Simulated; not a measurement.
ZrO₂: single-point calculation (part 2 of 2)

Continued. System: ZrO₂ (slab, 24 atoms in the cell). Method: DFT, r2SCAN, plane waves, PAW, Ueff = 4 eV on Zr d, no spin polarisation; cutoff 500 eV, 7×5×1 k-mesh, Gaussian smearing of 0.05 eV. The structure derives from an entry of the Crystallography Open Database.

## Output, continued
```
  k-point 0: bands = ["-47.1696", "-47.1696", "-46.2169", "-46.2004", "-46.1783", "-46.1654", "-45.9675", "-45.9675", "-24.6865", "-24.6864", "-24.4510", "-24.4508", "-24.1168", "-24.1168", "-23.9362", "-23.8012", "-23.7535", "-23.7406", "-23.5910", "-23.5580", "-23.5207", "-23.4473", "-23.4327", "-23.4120", "-23.3672", "-23.3333", "-23.3331", "-23.3276", "-23.2949", "-23.2641", "-23.2007", "-23.2007", "-15.0081", "-14.6791", "-14.2563", "-13.8782", "-13.6649", "-13.6548", "-13.4648", "-13.4496", "-13.3282", "-13.3242", "-13.2931", "-13.2273", "-13.1065", "-13.0050", "-11.9816", "-11.9816", "-1.2615", "-1.1744", "-1.0241", "-0.9361", "-0.8054", "-0.7874", "-0.7574", "-0.5949", "-0.5265", "-0.2633", "-0.1315", "-0.0346", "0.1930", "0.3493", "0.3881", "0.5055", "0.7139", "0.8611", "0.9257", "1.0251", "1.0948", "1.1002", "1.2465", "1.3755", "1.4903", "1.5609", "1.6236", "1.8120", "1.9562", "2.0553", "2.1008", "2.1644", "2.3166", "2.6028", "2.7891", "2.9564", "2.9787", "3.0753", "3.1060", "3.2140", "3.2393", "3.2901", "3.3403", "3.3527", "3.3690", "3.4705", "4.5330", "4.5334", "7.0951", "7.1098", "8.3631", "8.5285", "8.5606", "8.5861", "8.8157", "9.0248", "9.1007", "9.2656", "9.2688", "9.2912", "9.3444", "9.5180", "9.6938", "9.7593", "10.0521", "10.0874", "10.1017", "10.1414", "10.2121", "10.2280", "10.4021", "10.8595"]
  k-point 1: bands = ["-47.1686", "-47.1686", "-46.2124", "-46.1974", "-46.1768", "-46.1675", "-45.9661", "-45.9660", "-24.6905", "-24.6903", "-24.4484", "-24.4483", "-24.1163", "-24.1163", "-23.9061", "-23.8558", "-23.8119", "-23.7023", "-23.5615", "-23.5558", "-23.5047", "-23.4463", "-23.4361", "-23.4065", "-23.3696", "-23.3548", "-23.3433", "-23.3264", "-23.2840", "-23.2623", "-23.2032", "-23.2032", "-14.8570", "-14.5669", "-14.2116", "-13.9129", "-13.7205", "-13.6365", "-13.5167", "-13.5007", "-13.4670", "-13.3695", "-13.2588", "-13.1810", "-13.1154", "-13.0577", "-12.0214", "-12.0209", "-0.9752", "-0.9564", "-0.7793", "-0.7086", "-0.6972", "-0.6235", "-0.5936", "-0.4745", "-0.4642", "-0.1296", "-0.1200", "0.1118", "0.2275", "0.2667", "0.4338", "0.5249", "0.5539", "0.5828", "0.6365", "0.7692", "0.7985", "1.0693", "1.2778", "1.4562", "1.6019", "1.8426", "1.8615", "1.9233", "2.0486", "2.1455", "2.2846", "2.3411", "2.3942", "2.3967", "2.5651", "2.6139", "2.7408", "2.8281", "2.8696", "2.9404", "3.0645", "3.1586", "3.1680", "3.2428", "3.4351", "3.5212", "4.1491", "4.1504", "7.2263", "7.2376", "8.5011", "8.5382", "8.5590", "8.6487", "8.8920", "9.0505", "9.1264", "9.2934", "9.3597", "9.3849", "9.4923", "9.6265", "9.6644", "9.7992", "9.9012", "9.9680", "10.0776", "10.0994", "10.1032", "10.1341", "10.4906", "10.8681"]
  k-point 2: bands = ["-47.1669", "-47.1669", "-46.2011", "-46.1935", "-46.1752", "-46.1731", "-45.9638", "-45.9638", "-24.6968", "-24.6965", "-24.4453", "-24.4452", "-24.1156", "-24.1156", "-23.9017", "-23.8969", "-23.7916", "-23.7211", "-23.5975", "-23.5399", "-23.4913", "-23.4421", "-23.4077", "-23.3941", "-23.3773", "-23.3693", "-23.3485", "-23.3398", "-23.2727", "-23.2591", "-23.2073", "-23.2072", "-14.4564", "-14.2743", "-14.1048", "-13.9952", "-13.9428", "-13.9252", "-13.6496", "-13.6472", "-13.4081", "-13.3069", "-13.2245", "-13.2108", "-13.1467", "-13.1341", "-12.0862", "-12.0852", "-0.5506", "-0.4868", "-0.4390", "-0.3420", "-0.3125", "-0.2745", "-0.2463", "-0.1436", "-0.0540", "-0.0511", "0.0579", "0.0883", "0.1154", "0.1393", "0.2557", "0.4500", "0.4593", "0.4744", "0.5165", "0.8809", "0.9084", "1.2003", "1.2905", "1.3157", "1.4682", "1.4796", "1.6204", "1.6929", "1.8099", "1.9503", "2.1634", "2.1929", "2.2385", "2.2768", "2.3995", "2.4779", "2.5028", "2.5249", "2.7071", "2.7841", "2.9965", "3.0563", "3.1987", "3.2933", "3.4773", "3.4908", "3.5455", "3.6089", "7.4742", "7.4788", "8.5464", "8.5544", "8.7754", "8.8014", "9.0525", "9.0897", "9.3889", "9.3943", "9.4789", "9.4986", "9.5377", "9.6641", "9.7268", "9.7292", "9.7959", "9.8779", "9.9042", "9.9065", "10.0860", "10.1548", "10.2055", "10.3501"]
  k-point 11: bands = ["-47.1517", "-47.1517", "-46.1786", "-46.1780", "-46.1631", "-46.1619", "-45.9491", "-45.9491", "-24.6687", "-24.6687", "-24.5050", "-24.5050", "-24.3683", "-24.3683", "-23.9393", "-23.9074", "-23.8707", "-23.8552", "-23.7499", "-23.7261", "-23.6733", "-23.6468", "-23.5487", "-23.5295", "-23.4687", "-23.4518", "-23.4490", "-23.4328", "-23.3050", "-23.3004", "-23.2632", "-23.2575", "-13.9609", "-13.8984", "-13.7014", "-13.6720", "-13.4201", "-13.4038", "-13.3004", "-13.2522", "-13.2289", "-13.1917", "-13.1498", "-13.1202", "-13.0155", "-13.0116", "-12.0664", "-12.0661", "-0.7479", "-0.7342", "-0.4939", "-0.4591", "-0.2462", "-0.2272", "-0.1704", "-0.1272", "-0.1051", "-0.0358", "0.0602", "0.1494", "0.3010", "0.3446", "0.5192", "0.5953", "0.7322", "0.8227", "0.9079", "1.0062", "1.0421", "1.1546", "1.5509", "1.6283", "1.7010", "1.7598", "1.8489", "1.8976", "1.9761", "2.0160", "2.0580", "2.2225", "2.2908", "2.3619", "2.4094", "2.4577", "2.4820", "2.5727", "2.5891", "2.6970", "2.7854", "2.7961", "2.9368", "3.0257", "3.1197", "3.1752", "3.9358", "3.9428", "8.2836", "8.2846", "8.7287", "8.7315", "9.0341", "9.0387", "9.0805", "9.0949", "9.4780", "9.5973", "9.6697", "9.6955", "9.7388", "9.8179", "9.8561", "9.9646", "9.9958", "10.0903", "10.2185", "10.2578", "10.4461", "10.4775", "10.6949", "10.7834"]
Occupation matrices written to [file]
```

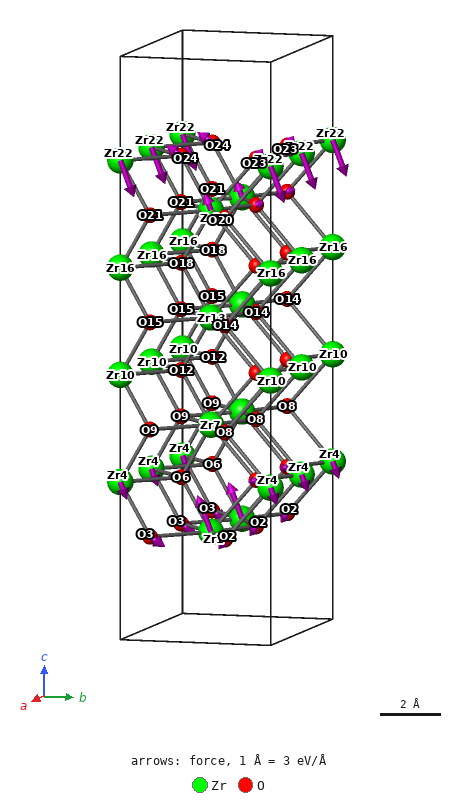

Forces on the atoms as pink arrows (ball-and-stick view of the 2 × 1 repeat of the cell, with the vacuum cut short, seen slightly off an axis; atoms are numbered from 1 in the order of the input); the smallest are left out. The largest act on Zr1, Zr22 (3.94 eV/Å); O3, O24 (1.90 eV/Å); Zr4, Zr19 (1.88 eV/Å); O2, O23 (1.20 eV/Å). The geometry is not a stationary point of this energy.

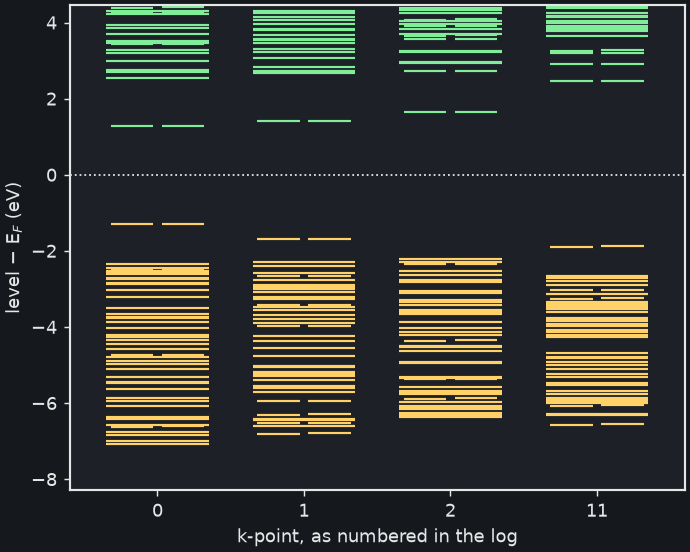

Kohn–Sham levels near the Fermi level (dotted) at the few k-points that the log prints; levels within 0.02 eV of each other stand side by side. Among these points the highest filled and lowest empty levels are 2.56 eV apart; the gap on the full mesh, 2.54 eV, has an edge at a point that isn't printed.

The run was set up as follows.

## The input
```yaml
crystal:
  lattice:
    - [3.6014526624, 0.0, 0.0]
    - [0.0, 5.2281148285, 0.0]
    - [0.0, 0.0, 27.6050843183]
  atoms:
    - { symbol: Zr, position: [0.5, 0.5, 0.2716890814] }
    - { symbol: O, position: [0.0, 0.6967750477, 0.2716890814] }
    - { symbol: O, position: [0.0, 0.1967750477, 0.2716890814] }
    - { symbol: Zr, position: [0.0, 0.0, 0.3369207724] }
    - { symbol: O, position: [0.5, 0.8032249523, 0.3369207724] }
    - { symbol: O, position: [0.5, 0.3032249523, 0.3369207724] }
    - { symbol: Zr, position: [0.5, 0.5, 0.4021524635] }
    - { symbol: O, position: [0.0, 0.6967750477, 0.4021524635] }
    - { symbol: O, position: [0.0, 0.1967750477, 0.4021524635] }
    - { symbol: Zr, position: [0.0, 0.0, 0.4673841545] }
    - { symbol: O, position: [0.5, 0.8032249523, 0.4673841545] }
    - { symbol: O, position: [0.5, 0.3032249523, 0.4673841545] }
    - { symbol: Zr, position: [0.5, 0.5, 0.5326158455] }
    - { symbol: O, position: [0.0, 0.6967750477, 0.5326158455] }
    - { symbol: O, position: [0.0, 0.1967750477, 0.5326158455] }
    - { symbol: Zr, position: [0.0, 0.0, 0.5978475365] }
    - { symbol: O, position: [0.5, 0.8032249523, 0.5978475365] }
    - { symbol: O, position: [0.5, 0.3032249523, 0.5978475365] }
    - { symbol: Zr, position: [0.5, 0.5, 0.6630792276] }
    - { symbol: O, position: [0.0, 0.6967750477, 0.6630792276] }
    - { symbol: O, position: [0.0, 0.1967750477, 0.6630792276] }
    - { symbol: Zr, position: [0.0, 0.0, 0.7283109186] }
    - { symbol: O, position: [0.5, 0.8032249523, 0.7283109186] }
    - { symbol: O, position: [0.5, 0.3032249523, 0.7283109186] }
basis:
  ecutwfc: 500
kpoints:
  mp_grid: { grid: [7, 5, 1] }
hamiltonian:
  xc: r2scan
  hubbard: { sites: [{ species: Zr, l: d, u_eff: 4.0 }], double_counting: fll }
scf:
  occupations: { method: gaussian, width: 0.05 }
  lower_state_search: "off"
output:
  forces: true
  eigenvalues: true
  stress: true
efield:
  axis: 3
  dipole_correction: true
  ramp_width: 0.04
```

Launch command:
```bash
dft run input.yaml --threads 2 --pin off --max-ram 5120MiB --backend cpu --events-out ev --progress --plain --runs-dir out
```

## Summary

| quantity | value |
| --- | --- |
| outcome | converged |
| electrons treated | 192 |
| free energy | −42674.5540 eV |
| Fermi energy | 5.827 eV |
| gap on the k-point mesh | 2.54 eV |
| largest force (length of the vector) | 3.945 eV/Å |
| hardware | 2 threads of Intel Xeon (Sapphire Rapids), 32 GiB of memory available, shared host |
| wall time | 2.3 min (CPU time 4.4 min) |
| peak memory | 2.6 GiB |

## Notes

Settings noted for this run: scf.lower_state_search set to off; hamiltonian.hubbard set to {"sites": [{"species": "Zr", "l": "d", "u_eff": 4.0}], "double_counting": "fll"}.
